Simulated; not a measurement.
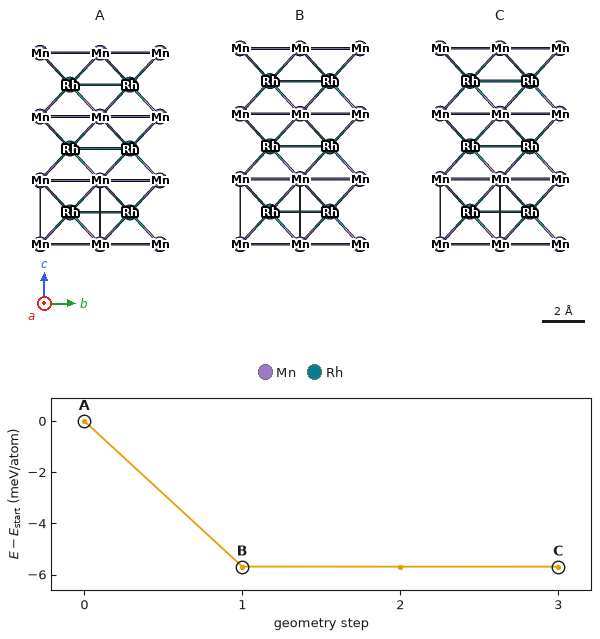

Frames of a relaxation of a crystal of MnRh (set up in P4/mmm), marked on the history of the run. Style: ball-and-stick. Shown: the cell of the calculation, repeated 1 × 2 × 3 with one cell outlined, along the a axis.

Case: biaxial strain in the a-b plane of -4.0 %; c and atoms relaxed.

Level of theory: DFT r2SCAN, scalar-relativistic, plane waves, PAW.

The input:
```yaml
crystal:
  lattice:
    - [2.9027672058, 0.0, 0.0]
    - [0.0, 2.9027672058, 0.0]
    - [0.0, 0.0, 3.0962850195]
  atoms:
    - { symbol: Mn, position: [0.0, 0.0, 0.0], spin: 4.08 }
    - { symbol: Rh, position: [0.5, 0.5, 0.5], spin: 0.5 }
basis:
  ecutwfc: 500
kpoints:
  mp_grid: { grid: [18, 18, 18] }
hamiltonian:
  xc: r2scan
scf:
  occupations: { method: gaussian, width: 0.1 }
output:
  forces: true
  stress: true
  eigenvalues: true
  populations: true
magnetization:
  spin_polarized: true
relax:
  adjacent_minimum: "off"
  f_tol: 0.008
  max_steps: 40
  cell: { stress_tol: 0.015, fix: [a, b, gamma] }
```

Command:
```bash
dft run input.yaml --threads 1 --pin off --max-ram 2560MiB --backend cpu --events-out ev --progress --plain --runs-dir out
```

### Describe the path.

The run was cut off at its time limit before it had confirmed the relaxation, so the last structure need not be the relaxed one. The atoms keep their places relative to the cell (all moves are under 0.005 Å). Cell: a = b unchanged at 2.903 Å, c 3.096 → 3.168 Å (+2.3 %). Volume +2.3 %. Some distances before and after: Mn1–Rh2 2.571 → 2.593 Å. The space group stays P4/mmm (No. 123). The energy falls by 5.7 meV per atom in 3 geometry steps. All forces vanish by symmetry, so only the cell relaxes. Pressure: 12.87 GPa at the start and 7.76 GPa at the end. The run took 6.4 min on 1 thread of Arm Neoverse V2, with other jobs on the host, peak memory 0.93 GiB. From step 0 to 1: volume +2.2 %, energy −5.7 meV per atom. From step 1 to 3: energy 0.0 meV per atom.

```csv
step,"E − E(0), meV/atom","pressure, GPa","volume, Å³/atom"
0,0.00,12.87,13.045
1,-5.69,7.97,13.335
2,-5.69,7.79,13.347
3,-5.69,7.76,13.349
```
